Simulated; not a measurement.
```yaml
crystal:
  lattice:
    - [3.62600, 0.00000, 0.00000]
    - [0.00000, 3.62600, 0.00000]
    - [0.00000, 0.00000, 8.01900]
  atoms:
    - { symbol: Zr, position: [0.00000, 0.50000, 0.27600] }
    - { symbol: Zr, position: [0.50000, 0.00000, 0.72400] }
    - { symbol: Ge, position: [0.00000, 0.00000, 0.00000] }
    - { symbol: Ge, position: [0.50000, 0.50000, 0.00000] }
    - { symbol: S, position: [0.00000, 0.50000, 0.62200] }
    - { symbol: S, position: [0.50000, 0.00000, 0.37800] }
```

Space group P4/nmm; the calculation finds a residual pressure of about 3 GPa at this fixed cell.

The calculation used DFT PBE, scalar-relativistic, plane waves, PAW.

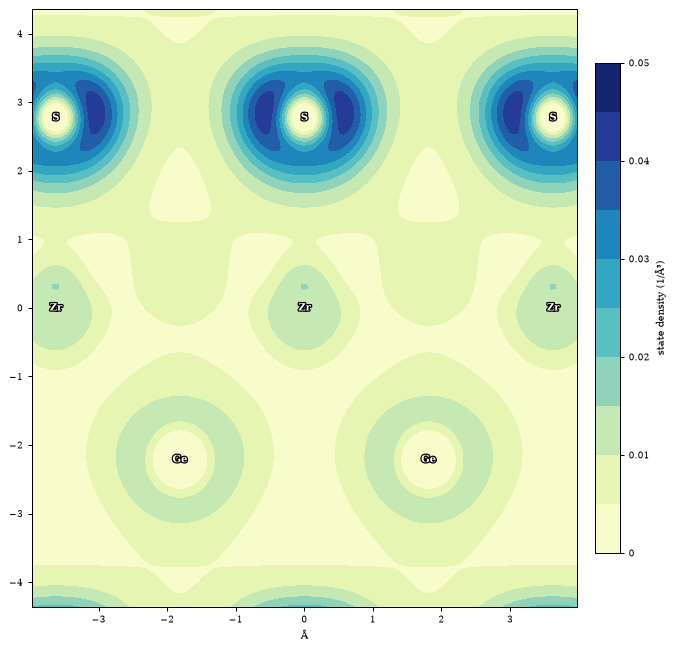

ZrGeS. Density of the Kohn–Sham states from −8.3 to −4.2 eV about the Fermi level (the middle third of the occupied valence band), scaled to one electron a cell: a map on the (010) plane of the conventional cell.

In a PAW calculation such maps are meaningful between the atoms, not at the nuclei.

Which atoms and orbitals make up these states?

Answer. Projected on a minimal set of atomic orbitals (Löwdin), they are S 3p (55 %), Zr 4d (20 %) and Ge 4p (15 %).
In space (atomic cells sized by Bader volumes) the density divides as S about 60 %, Ge about 25 % and Zr about 15 %.

Run time: 14 s on 2 threads of Arm Neoverse N1, on a shared host, peak memory 0.46 GiB.
